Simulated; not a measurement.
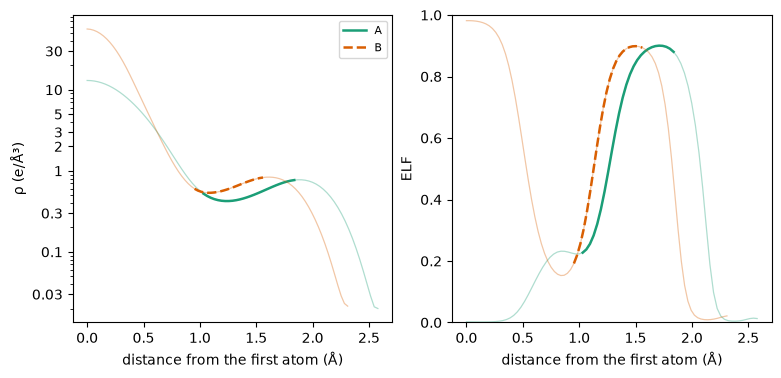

Figure. In₂₃CoP₂₄ (cell charge −1, with a compensating background) (cell with a defect). Valence pseudo-density and ELF along straight lines between neighbouring atoms. Thin, pale parts lie inside the atomic spheres.

Spin-polarised.

Level of theory: DFT PBE, scalar-relativistic, plane waves, PAW.

In a PAW calculation such maps are meaningful between the atoms, not at the nuclei.

```yaml
crystal:
  lattice:
    - [-4.20628, 7.28548, -6.90505]
    - [8.41255, 0.00000, -6.90505]
    - [-4.20628, -7.28548, -6.90505]
  atoms:
    - { symbol: Co, position: [0.00026, 0.16693, 0.33359] }
    - { symbol: In, position: [0.67310, 0.32862, 0.49819] }
    - { symbol: In, position: [0.32873, 0.00318, 0.17238] }
    - { symbol: In, position: [0.16486, 0.83976, 0.49529] }
    - { symbol: In, position: [0.83905, 0.49539, 0.16985] }
    - { symbol: In, position: [0.49989, 0.66720, 0.33314] }
    - { symbol: In, position: [0.16196, 0.33152, 0.00643] }
    - { symbol: In, position: [0.83652, 0.00571, 0.66206] }
    - { symbol: In, position: [0.50053, 0.16648, 0.83322] }
    - { symbol: In, position: [0.99981, 0.66656, 0.83387] }
    - { symbol: In, position: [0.66626, 0.83292, 0.99959] }
    - { symbol: In, position: [0.33354, 0.50020, 0.66687] }
    - { symbol: In, position: [0.32765, 0.16462, 0.49557] }
    - { symbol: In, position: [0.99796, 0.32890, 0.66098] }
    - { symbol: In, position: [0.67339, 0.00229, 0.33035] }
    - { symbol: In, position: [0.50010, 0.83433, 0.66554] }
    - { symbol: In, position: [0.16224, 0.49432, 0.33129] }
    - { symbol: In, position: [0.83339, 0.66737, 0.49993] }
    - { symbol: In, position: [0.50070, 0.33327, 0.16672] }
    - { symbol: In, position: [0.16660, 0.00006, 0.83403] }
    - { symbol: In, position: [0.83562, 0.16369, 0.00672] }
    - { symbol: In, position: [0.33220, 0.66677, 0.00099] }
    - { symbol: In, position: [0.99702, 0.84005, 0.16896] }
    - { symbol: In, position: [0.66766, 0.49887, 0.83344] }
    - { symbol: P, position: [0.88737, 0.05404, 0.22070] }
    - { symbol: P, position: [0.54032, 0.20711, 0.37543] }
    - { symbol: P, position: [0.20829, 0.87578, 0.04315] }
    - { symbol: P, position: [0.04210, 0.70698, 0.37377] }
    - { symbol: P, position: [0.70981, 0.37495, 0.04245] }
    - { symbol: P, position: [0.37333, 0.54106, 0.20941] }
    - { symbol: P, position: [0.04044, 0.20877, 0.87365] }
    - { symbol: P, position: [0.70911, 0.87648, 0.54162] }
    - { symbol: P, position: [0.37439, 0.04274, 0.70667] }
    - { symbol: P, position: [0.87608, 0.54000, 0.70772] }
    - { symbol: P, position: [0.54110, 0.70777, 0.87444] }
    - { symbol: P, position: [0.20903, 0.37570, 0.54237] }
    - { symbol: P, position: [0.18692, 0.05441, 0.37080] }
    - { symbol: P, position: [0.88774, 0.20413, 0.52026] }
    - { symbol: P, position: [0.54134, 0.87752, 0.20892] }
    - { symbol: P, position: [0.37308, 0.71074, 0.54101] }
    - { symbol: P, position: [0.03746, 0.35359, 0.22107] }
    - { symbol: P, position: [0.70820, 0.54124, 0.37543] }
    - { symbol: P, position: [0.37457, 0.20877, 0.04153] }
    - { symbol: P, position: [0.04210, 0.87487, 0.70790] }
    - { symbol: P, position: [0.71085, 0.04226, 0.87467] }
    - { symbol: P, position: [0.20767, 0.53975, 0.87740] }
    - { symbol: P, position: [0.87559, 0.70800, 0.04418] }
    - { symbol: P, position: [0.54407, 0.37434, 0.70641] }
```

Which curve belongs to which contact (Co–P and In–P)? The first atom named is at distance zero.

Answer. Curve A: In–P (2.58 Å): ρ is about 0.43 e/Å³ halfway; the ELF peaks at about 0.90 in the valence shell of P, 0.9 Å from its nucleus, and is about 0.55 at the midpoint. Curve B: Co–P (2.31 Å): ρ is about 0.55 e/Å³ halfway; the ELF peaks at about 0.90 in the valence shell of P, 0.8 Å from its nucleus, and is about 0.55 at the midpoint.
